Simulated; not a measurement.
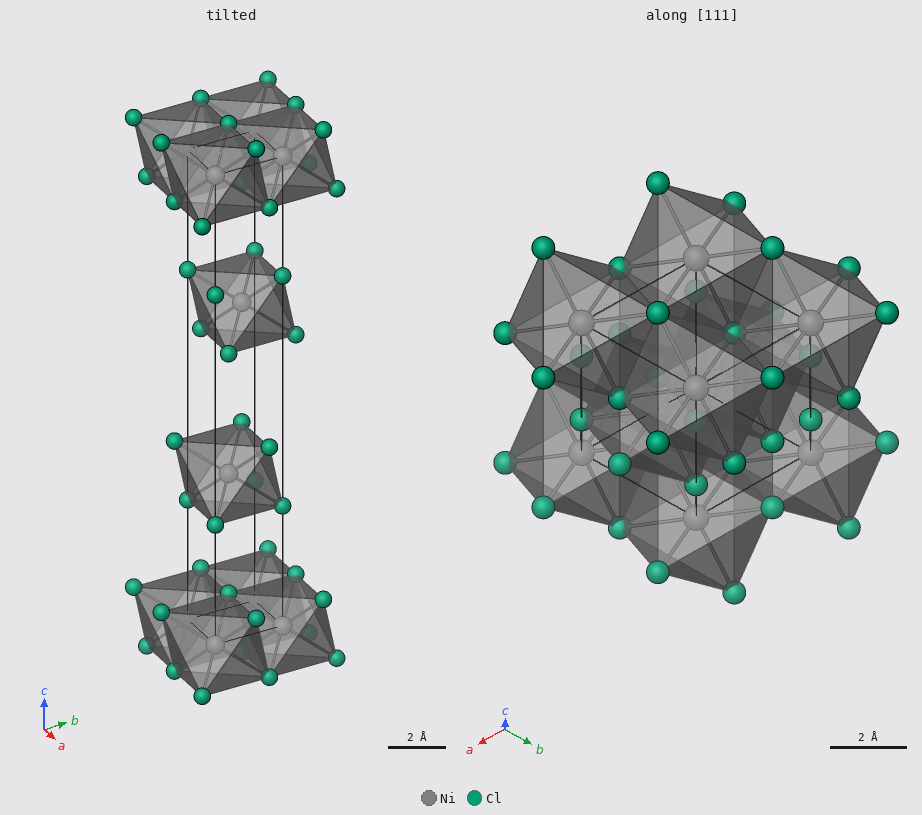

This polyhedral model is shown slightly off an axis and along [111]. The wireframe shows the conventional unit cell. A few atoms beyond the faces are included. Cell: a = 3.483 Å, b = 3.483 Å, c = 17.400 Å, α = 90.00°, β = 90.00°, γ = 120.00°.

Describe the crystal.

The material is NiCl₂. The symmetry is that of R-3m (No. 166), on a rhombohedral (trigonal R) lattice. Type of structure: cadmium chloride (CdCl₂) type. Cell content 3 Ni, 6 Cl; Z = 3. The polyhedra are NiCl6 octahedra; they share edges. About every Ni there are six Cl in an octahedral arrangement at about 2.4 Å. Cl is coordinated by three Ni in a trigonal pyramidal arrangement at about 2.4 Å. The contacts within bonding distance build NiCl2 layers parallel to (001).

The starting point was a structure as deposited in the Crystallography Open Database. Earlier steps of the study may have refined or changed the cell and positions. A calculation with the program used it as input.

Timing: the run behind this (3 atoms in its input) took 1.9 min on one thread (processor not recorded). The program was a development build.
